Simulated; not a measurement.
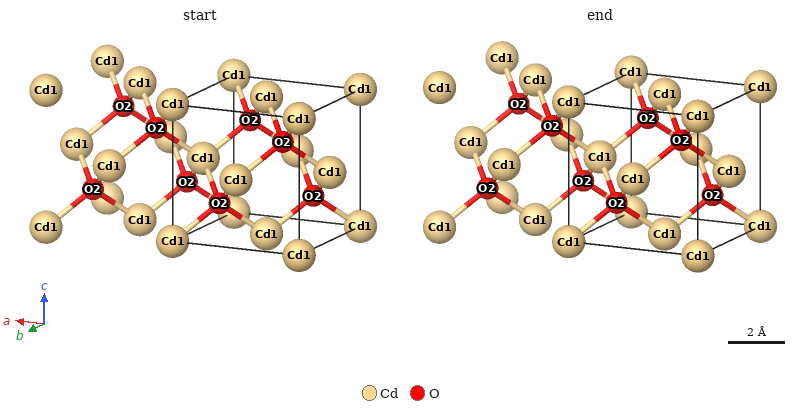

The structure of a crystal of CdO (a generated structure, set up in F-43m) before (left) and after (right) a relaxation, at one scale.

Style: ball-and-stick. Shown: the conventional cell (4 times the calculation's cell), repeated 2 × 1 × 1 with one cell outlined, from a free direction. Lengths and directions refer to the drawn axes.

Case: Ag → Cd on all its sites, cell and atoms relaxed.

These are results of DFT PBE, scalar-relativistic, plane waves, PAW, not measurements. Set-up: plane-wave cutoff 420 eV; k-point mesh 14 × 14 × 14; occupations gaussian; smearing width 0.1 eV; no spin polarisation; cell and atoms relaxed; force threshold 0.01 eV/Å; at most 60 steps.

### What changed between the two?

After 3 accepted moves (5 points after the start) the energy has fallen by 38.9 meV per cell of the calculation. All forces vanish by symmetry, so only the cell relaxes. Pressure: 6.54 GPa at the start and 0.02 GPa at the end. At 2 points the geometry stayed and the basis and grid were re-selected for the new cell (energy shift of 6.5 meV per cell of the calculation at most each time). No atom moves by more than 0.005 Å relative to the cell. Cell: a = b = c 5.030 → 5.134 Å (+2.1 %). Volume +6.3 %. Near-neighbour distances that change, for instance: Cd1–O2 2.178 → 2.223 Å. The space group stays F-43m (No. 216). The run took of the order of 30 core-seconds on a shared host.
